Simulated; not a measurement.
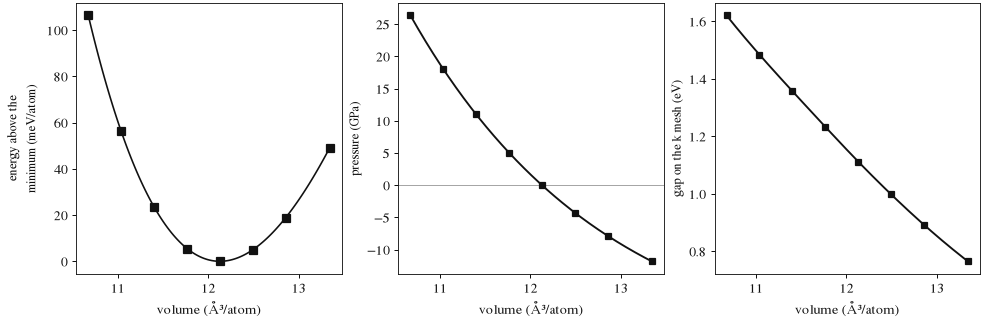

The plot gives the computed energy above the minimum, pressure and gap on the k mesh against volume for ZnInGaO₄, space group R3m (No. 160).

Cell as given: a = 8.917 Å, b = 8.917 Å, c = 8.917 Å, α = 21.69°, β = 21.69°, γ = 21.69°; 7 atoms.

How it was computed, with an electronic-structure code: third-order Birch-Murnaghan fit to density functional energies at scaled volumes of the given relaxed cell, shape and atoms relaxed at each volume; energies count from the fitted minimum; plane waves with PAW datasets, Γ-centred k mesh. Level: PBE, no spin polarisation.

- wave cutoff: 420 eV
- k mesh: 12×12×12
- occupations: Gaussian
- smearing width: 0.02 eV

### How stiff is the solid, and where is its volume at rest?

A third-order Birch–Murnaghan fit gives V0 = 12.13 Å³/atom, B0 = 154 GPa and B′ = 4.5.

### What does the pressure do across the range?

It falls from 26.34 GPa at volume 10.674 Å³/atom to −11.82 GPa at 13.342 Å³/atom, and changes sign near 12.13 Å³/atom.

### How does the gap on the k mesh respond?

It stays open and runs from 1.620 eV at volume 10.674 Å³/atom to 0.765 eV at 13.342 Å³/atom.

Wall-clock times with 7 atoms in the input, where recorded: PBE fixed-volume relaxation (7 runs), 1.7 to 2.8 min each; PBE cell relaxation, 5.5 min. They ran on 2 threads of Intel Xeon at 2.7 GHz. Each time covers all that its run computed. The hosts were shared, and the program was a development build.
